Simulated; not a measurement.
**Run report: Sn, geometry relaxation**

Sn (1 atom in the cell), computed with DFT r2SCAN, scalar-relativistic, plane waves, PAW, no spin polarisation.

The structure derives from a Materials Project entry. Figures and captions count atoms from 1; the log counts them from 0 in places.

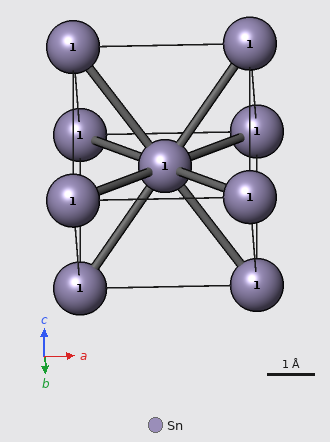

The structure as given in the input (ball-and-stick view of the cell 2 times as large as that of the calculation, set on its symmetry axes, seen at an oblique angle; atoms are numbered from 1 in the order of the input).

Key numbers:

| quantity | value |
| --- | --- |
| outcome | converged |
| space group (tolerance 0.01 Å) | Im-3m (229) |
| electrons treated | 14 |
| free energy | −6038.3907 eV |
| Fermi energy | 10.826 eV |
| gap on the k-point mesh | none (metallic) |
| pressure | 0.02 GPa |
| final volume | 27.06 Å³ |
| largest force (length of the vector) at the end | under 0.001 eV/Å |
| final cell | a = 3.276 Å, b = 3.276 Å, c = 3.276 Å, α = 109.47°, β = 109.47°, γ = 109.47° |
| hardware | 1 thread of AMD EPYC (Zen 3), 189 GiB of memory available, shared host |
| wall time | 53 s |
| peak memory | 0.44 GiB |

The input:
```yaml
crystal:
  lattice:
    - [-1.8946518192, 1.8946518192, 1.8946518192]
    - [1.8946518192, -1.8946518192, 1.8946518192]
    - [1.8946518192, 1.8946518192, -1.8946518192]
  atoms:
    - { symbol: Sn, position: [0.0, 0.0, 0.0] }
basis:
  ecutwfc: 500
kpoints:
  mp_grid: { grid: [16, 16, 16] }
hamiltonian:
  xc: r2scan
scf:
  occupations: { method: gaussian, width: 0.1 }
output:
  forces: true
  stress: true
  eigenvalues: true
  write_density: true
  write_potential: true
  elf: true
  volumetric_format: npy
relax:
  adjacent_minimum: "off"
  f_tol: 0.005
  max_steps: 80
  cell: { stress_tol: 0.05 }
```

Launch command:
```bash
dft run input.yaml --threads 1 --pin off --max-ram 2560MiB --backend cpu --events-out ev --progress --plain --runs-dir out
```

What the program printed:
```
Engine: dft, x86_64-unknown-linux-gnu
Pseudopotentials: kind: paw
Pseudopotential: Sn, paw, valence charge 14, recommended cutoff 500 eV (meta_gga), Sn.paw
Functional definition: r2SCAN
  parameter k0 = 0.174
  parameter k1 = 0.065
  parameter a1 = 4.9479
  exchange = r2scan_x(k0 = k0, k1 = k1, a1 = a1)
  correlation = r2scan_c
Crystal: 1 atoms, lattice volume = 27.205 Å³
Basis set: ecut = 500 eV, 675 PW (Γ), exchange–correlation on 96×96×96 points (64 copies of the dense FFT grid, shifted against one another)
Bands: 11, of which v1, the nominal top of the filled ones, is band 7 counted from 1 (6 counted from 0)
Symmetry: 48 space group operations
Space group: Im-3m (ITA 229), of the structure as read, at distance tolerance 3.0e-5 Å
k-points: 145 of 4096
Non-local potential: Sn, projectors of the file, l = 0: 2, l = 1: 2, l = 2: 2, l = 3: 2
PAW form: soft (Blöchl's): semilocal exchange-correlation on the pseudo side does not see the compensation charge
PAW frozen core: Sn, regenerated for the run's functional (the file was generated under x = pbe(κ = 0.804, μ = 0.2195149727645171), c = pbe(β = 0.06672455060314922))
PAW one-centre angular grid: Sn, 590 points (default); XC on 249 of its mesh's 2787 points in the sphere
Initial density: superposition of atomic densities (neutral atoms: chi_scale 0, normalization atom), corrected by the library's trained network
Initial wavefunctions: pseudopotential atomic-orbital guess
Functional: x = r2scan, c = r2scan; τ floored in thin density (d = 2e-4 eV/Å³)
SCF iter   1: F=—  HF=-6038.383438 eV  |F-HF|=—  |Δ(HF+E_count)|=         —  Δρ=4.43e-3  dr2=2.26e-3  dr2_τ=2.49e-4  ethr=1.77e-3  ⟨swp⟩=5.0  Hψ=9487  notcnv=0
preconditioner: auto → Kerker (q_TF=auto, 2.442 Å⁻¹)  [metal: Δε(μ)=0.030 eV  Ē_g=24.288 eV  σ=0.100 eV  W_gap=0.17  n_scr=12 (ndim 8)  ℏωp=26.6 eV  f_vac=0.000  D(μ)=0.78/eV (n_scr^D=0)]
SCF iter   2: F=—  HF=-6038.390068 eV  |F-HF|=—  |Δ(HF+E_count)|=   6.63e-3  Δρ=2.25e-3  dr2=5.95e-4  dr2_τ=1.91e-5  ethr=1.61e-5  ⟨swp⟩=2.8  Hψ=4345  notcnv=0  defer=36
SCF iter   3: F=—  HF=-6038.390504 eV  |F-HF|=—  |Δ(HF+E_count)|=   4.36e-4  Δρ=4.83e-4  dr2=3.77e-5  dr2_τ=1.67e-6  ethr=4.25e-6  ⟨swp⟩=2.9  Hψ=2469  notcnv=0  defer=36
SCF iter   4: F=—  HF=-6038.390548 eV  |F-HF|=—  |Δ(HF+E_count)|=   4.45e-5  Δρ=1.34e-4  dr2=4.25e-6  dr2_τ=4.30e-8  ethr=2.70e-7  ⟨swp⟩=2.8  Hψ=2573  notcnv=0  defer=36
SCF iter   5: F=—  HF=-6038.390558 eV  |F-HF|=—  |Δ(HF+E_count)|=   9.38e-6  Δρ=4.18e-5  dr2=5.21e-7  dr2_τ=4.13e-9  ethr=3.04e-8  ⟨swp⟩=2.0  Hψ=1866  notcnv=0  defer=36
SCF iter   6: F=-6038.390559 eV  HF=-6038.390559 eV  |F-HF|=1.57e-7  |Δ(HF+E_count)|=   1.65e-6  Δρ=1.55e-5  dr2=4.54e-8  dr2_τ=1.06e-9  ethr=7.14e-10  ⟨swp⟩=11.5  Hψ=12051  notcnv=0
SCF 1 converged in 6 iterations: F = -6038.390559 eV  dr2 = 4.54e-8
  Residual-converged pass: ⟨swp⟩=1.0  Hψ=2181  notcnv=0  max |occ|·‖R‖ = 7.0e-9 eV (tolerance 1.0e-8 eV)  dr2=4.54e-8  dr2_τ=1.06e-9  dr2_onsite=3.32e-9  max |Δocc| = 3.4e-9
  greatest PAW one-centre occupation: 0.991 electrons in one spin orbital (limit 2), on the Sn atom at site 0 (counted from 0), in its partial waves of l = 2
relax step   1: F+E_penalty+E_count = -6038.39055931 eV  Δ(F+E_penalty+E_count) = +0.000e0 eV  max|allowed force component| = 0.000e0 eV/Å  Δτ_max = 0.0000 Å  P = -0.246 GPa  Ω = 27.205 Å³  (6 SCF iters, dr2 threshold 1.00e-7 eV, accepted)
Crystal: 1 atoms, lattice volume = 27.060 Å³
Initial density: handed on by an earlier stage of this run
Initial wavefunctions: those handed on with the density
iter 1 solved again at ethr=2.38e-9 eV; its pass at ethr=3.10e-3 eV (dr2=3.33e-7 eV) is discarded
SCF iter   1: F=—  HF=-6038.390377 eV  |F-HF|=—  |Δ(HF+E_count)|=         —  Δρ=5.74e-5  dr2=8.62e-7  dr2_τ=6.45e-5  ethr=2.38e-9  ⟨swp⟩=3.4  Hψ=14934  notcnv=0
eigensolver tolerance schedule calibrated: the retry pair's looser diagonalisation under-reported the residual by θ = 0.61 (0.10/decade); ethr = c·dr2/N_el runs at the constant in force after the calibration composes with the one it found (an armed cap, an earlier calibration), c = 9.9e-2
preconditioner: auto → Kerker (q_TF=auto, 2.445 Å⁻¹)  [metal: Δε(μ)=0.037 eV  Ē_g=24.252 eV  σ=0.100 eV  W_gap=0.20  n_scr=12 (ndim 8)  ℏωp=26.7 eV  f_vac=0.000  D(μ)=0.78/eV (n_scr^D=0)]
SCF iter   2: F=—  HF=-6038.390666 eV  |F-HF|=—  |Δ(HF+E_count)|=   2.89e-4  Δρ=5.47e-5  dr2=5.62e-7  dr2_τ=4.45e-9  ethr=2.38e-9  ⟨swp⟩=3.0  Hψ=2921  notcnv=0
SCF iter   3: F=—  HF=-6038.390666 eV  |F-HF|=—  |Δ(HF+E_count)|=   3.56e-7  Δρ=2.93e-5  dr2=1.47e-7  dr2_τ=2.10e-9  ethr=2.38e-9  ⟨swp⟩=2.9  Hψ=2447  notcnv=0
SCF iter   4: F=-6038.390667 eV  HF=-6038.390667 eV  |F-HF|=1.95e-9  |Δ(HF+E_count)|=   1.06e-7  Δρ=5.61e-6  dr2=8.63e-9  dr2_τ=1.50e-10  ethr=7.09e-10  ⟨swp⟩=8.5  Hψ=10126  notcnv=0
SCF 2 converged in 4 iterations: F = -6038.390667 eV  dr2 = 8.63e-9
relax step   2: F+E_penalty+E_count = -6038.39066656 eV  Δ(F+E_penalty+E_count) = -1.072e-4 eV  max|allowed force component| = 0.000e0 eV/Å  Δτ_max = 0.0000 Å  P = +0.018 GPa  Ω = 27.060 Å³  energy of the carried Pulay correction = +4.262e-6 eV  (4 SCF iters, dr2 threshold 1.00e-7 eV, accepted)
Initial wavefunctions: pseudopotential atomic-orbital guess (no wavefunctions were taken with the density)
iter 1 solved again at ethr=1.33e-8 eV; its pass at ethr=3.10e-3 eV (dr2=1.86e-6 eV) is discarded
SCF iter   1: F=—  HF=-6038.390662 eV  |F-HF|=—  |Δ(HF+E_count)|=         —  Δρ=5.71e-6  dr2=8.92e-9  dr2_τ=4.01e-10  ethr=1.33e-8  ⟨swp⟩=3.3  Hψ=14230  notcnv=0
preconditioner: auto → Kerker (q_TF=auto, 2.445 Å⁻¹)  [metal: Δε(μ)=0.038 eV  Ē_g=24.250 eV  σ=0.100 eV  W_gap=0.21  n_scr=12 (ndim 8)  ℏωp=26.7 eV  f_vac=0.000  D(μ)=0.78/eV (n_scr^D=0)]
SCF iter   2: F=—  HF=-6038.390662 eV  |F-HF|=—  |Δ(HF+E_count)|=   3.01e-9  Δρ=3.81e-6  dr2=3.60e-9  dr2_τ=3.11e-11  ethr=6.37e-11  ⟨swp⟩=2.3  Hψ=2415  notcnv=0
SCF iter   3: F=—  HF=-6038.390662 eV  |F-HF|=—  |Δ(HF+E_count)|=   3.14e-9  Δρ=9.71e-7  dr2=2.19e-10  dr2_τ=1.96e-12  ethr=2.57e-11  ⟨swp⟩=2.7  Hψ=2347  notcnv=0
SCF iter   4: F=-6038.390662 eV  HF=-6038.390662 eV  |F-HF|=0.00e0  |Δ(HF+E_count)|=  2.66e-10  Δρ=7.25e-8  dr2=7.30e-13  dr2_τ=4.07e-14  ethr=1.00e-12  ⟨swp⟩=4.4  Hψ=7742  notcnv=0
SCF 3 converged in 4 iterations: F = -6038.390662 eV  dr2 = 7.30e-13
relax step   3: F+E_penalty+E_count = -6038.39066230 eV  Δ(F+E_penalty+E_count) = +4.253e-6 eV  max|allowed force component| = 0.000e0 eV/Å  Δτ_max = 0.0000 Å  P = +0.018 GPa  Ω = 27.060 Å³  stress off target by 1.80e-2 GPa  SCF on the basis re-selected at this cell (its energy is not comparable with the rows above)  (4 SCF iters)
```

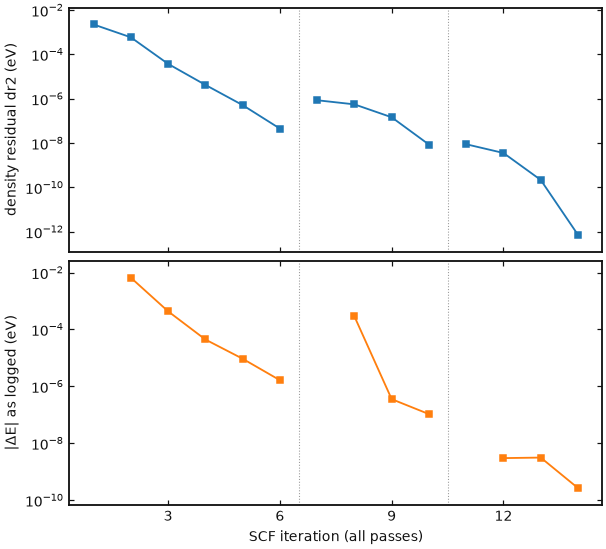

Convergence of the self-consistent field: density residual dr2 and size of the energy change against the SCF iteration. The dotted lines part the SCF passes of the relaxation: geometry steps, rejected trials and re-solves on a re-selected basis. The passes take 6, 4 and 4 iterations.

```
basis re-selected at this cell: Δ(F+E_penalty+E_count) = +4.253e-6 eV, ΔP = -0.000 GPa vs the last step (what re-selecting the basis moved, of the pressure what is left beyond the Pulay correction that the steps carried, after the strain that the cell walked since its last selection, with what the two solves' SCF thresholds leave and, on support functions, any second-order correction that the steps lacked; it is no measure of the basis error at this ecutwfc). This SCF's stress stands 1.80e-2 GPa from its target on what of the cell is left free (relax.cell.stress_tol is 5.00e-2 GPa) and its largest allowed force component is 0.00e0 eV/Å (relax.f_tol is 5.00e-3 eV/Å): within both
SCF converged after 4 iterations
Free energy (F): -6038.390662 eV
Harris-Foulkes:  -6038.390662 eV  (|F-HF|=0.00e0)
Internal energy: -6038.386747 eV  (E = F + TS)
E sigma→0 (E₀):  -6038.388705 eV
Entropy (-TS):   -0.003915 eV (-3.915 meV/atom)
Fermi energy:    10.825938 eV
--- Per-component energies (eV) ---
  E_band       = -89.288758
  E_kinetic    = 185.738140
  E_local      = -820.331716  (includes V_loc(G=0)·N_el)
  E_nonlocal   = -33.142504
  E_hartree    = 518.960545
  E_xc         = -374.992965
  E_vxc        = -104.923124  (∫ρ·V_xc dr)
  E_paw        = -4157.663520  (= ΣΔE_a)
  E_vpaw       = -361.296820  (= ΣTr[D̂ρ^β])
  E_aug_tail   = -0.000000  (compensation charges beyond the density's cutoff)
  E_vtau       = 6.746207  (kinetic-family band-sum trace: ∫τ·v_τ [+ j·A + Jᵃ·Aᵃ] dr)
  E_ewald      = -1357.690047
  E_core_change = 0.735320  (= ΣΔE_core)
  E_smearing   = -0.003915  (= −TS)
  E_closure    = -0.000000  (closes the sum)
  Σ components = -6038.390662   (vs F -6038.390662, Δ=0.00e0)
--- Forces (eV/Å), atoms counted from 1 ---
  atom   1  Sn     0.00000000    -0.00000000     0.00000000
  max |Σ_I F_I| component: 3.62e-31 eV/Å
--- Stress (GPa, compression-positive) ---
        0.018043      -0.000000       0.000000
       -0.000000       0.018043       0.000000
       -0.000000       0.000000       0.018043
  P = ⅓ Tr σ = 0.0180 GPa (0.180 kbar)
--- Band table (eV; the first three rows and the last of 145) ---
  k-point 0: bands = ["-11.4631", "-11.4631", "-11.4631", "-11.3116", "-11.3116", "-0.8190", "19.3453", "19.3453", "19.3453", "23.7613", "23.7613"]
  k-point 1: bands = ["-11.4651", "-11.4603", "-11.4541", "-11.3138", "-11.3119", "-0.7284", "18.5410", "18.9560", "19.2303", "22.6809", "22.8637"]
  k-point 2: bands = ["-11.4705", "-11.4528", "-11.4282", "-11.3196", "-11.3128", "-0.4565", "16.7197", "18.1054", "18.8967", "21.7463", "21.9608"]
  k-point 144: bands = ["-11.4853", "-11.4853", "-11.2419", "-11.2419", "-11.2419", "8.5757", "10.2692", "10.2692", "10.2692", "15.0437", "15.0437"]
--- Relaxed structure (2 steps of the walk, 2 accepted, 1 SCFs on fresh bases) ---
  F+E_penalty+E_count = -6038.39066230 eV   max|allowed force component| = 0.000e0 eV/Å   (the final SCF, on the basis selected at the relaxed cell)
  cell:  # Å, volume = 27.0602 Å³
    - [-1.8912857975095707, 1.8912857975095707, 1.8912857975095707]
    - [1.8912857975095707, -1.8912857975095707, 1.8912857975095707]
    - [1.8912857975095707, 1.8912857975095707, -1.8912857975095707]
  atoms:
    - { symbol: Sn, position: [0.0, 0.0, 0.0] }
```

Trajectory as extended XYZ (Å, eV, eV/Å), 3 frames, from step=1 to step=3:
```
1
Lattice="-1.8947 1.8947 1.8947 1.8947 -1.8947 1.8947 1.8947 1.8947 -1.8947" Properties=species:S:1:pos:R:3:forces:R:3 step=1 energy=-6038.39056 pressure_GPa=-0.25
Sn    0.0000    0.0000    0.0000    0.0000   0.0000   0.0000
1
Lattice="-1.8913 1.8913 1.8913 1.8913 -1.8913 1.8913 1.8913 1.8913 -1.8913" Properties=species:S:1:pos:R:3:forces:R:3 step=2 energy=-6038.39067 pressure_GPa=0.02
Sn    0.0000    0.0000    0.0000    0.0000   0.0000   0.0000
1
Lattice="-1.8913 1.8913 1.8913 1.8913 -1.8913 1.8913 1.8913 1.8913 -1.8913" Properties=species:S:1:pos:R:3:forces:R:3 step=3 energy=-6038.39066 pressure_GPa=0.02
Sn    0.0000    0.0000    0.0000    0.0000   0.0000   0.0000
```

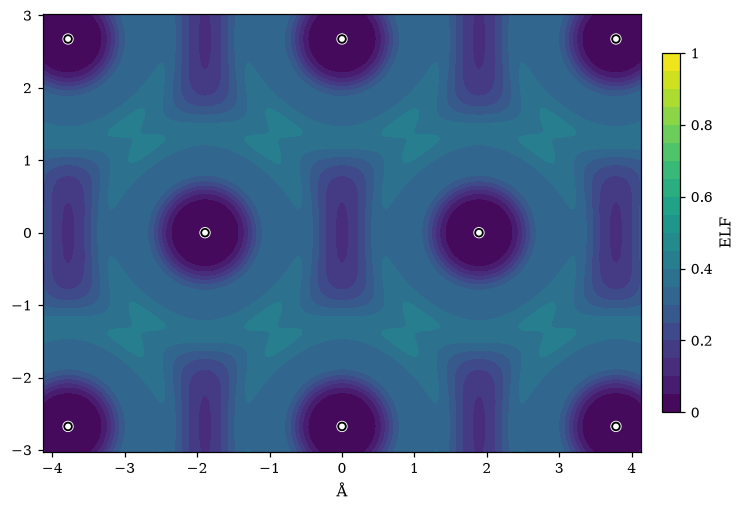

ELF on the (11̄0) plane of the conventional cell. Circles mark the nuclei in the plane (Sn). Atoms in the plane: Sn. The fields are those of the smooth PAW valence density.
